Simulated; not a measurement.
System: Ti, space group P6_3/mmc (No. 194).

Structure:
```xyz
2
Lattice="2.9405 0.0000 0.0000 -1.4703 2.5466 0.0000 0.0000 0.0000 4.6640" Properties=species:S:1:pos:R:3 pbc="T T T"
Ti    0.0000    1.6977    1.1660
Ti    1.4703    0.8489    3.4980
```

Computed with an electronic-structure code: mode Grüneisen parameters, minus d ln(frequency) over d ln(volume), from cells at 0.98 and 1.02 times the rest volume with shape and atoms relaxed, modes matched by rank; plane waves with PAW datasets, Γ-centred k mesh. Level: PBE, no spin polarisation.

wave cutoff 420 eV; k mesh 18×18×10; occupations Fermi–Dirac; smearing width 0.15 eV; phonon method linear response; q mesh 1×1×1.

Describe the result: the mode Grüneisen parameters against frequency.

They run from −0.18 to 2.94; 2 of the 3 modes have negative values and soften under compression.

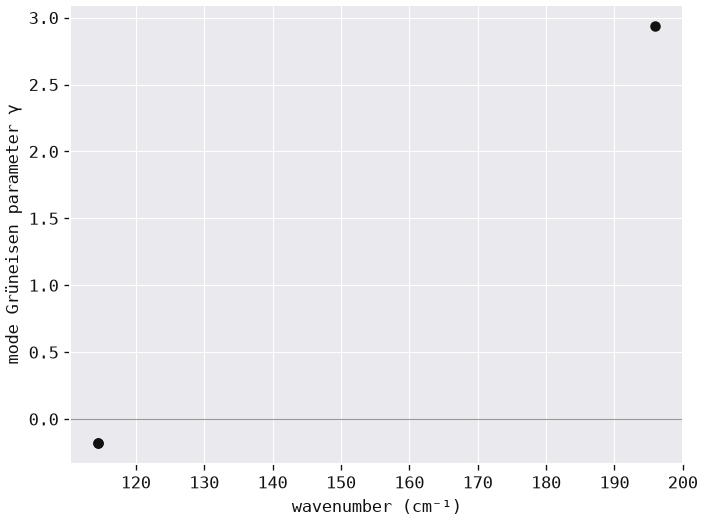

Caveats: metal sensitive to the k mesh.

Timing: 6 timed runs behind this needed 16 to 64 s of wall time each (median 48 s), on one thread of Intel Xeon Platinum 8375C (Ice Lake). The hosts were shared, and the program was a development build.
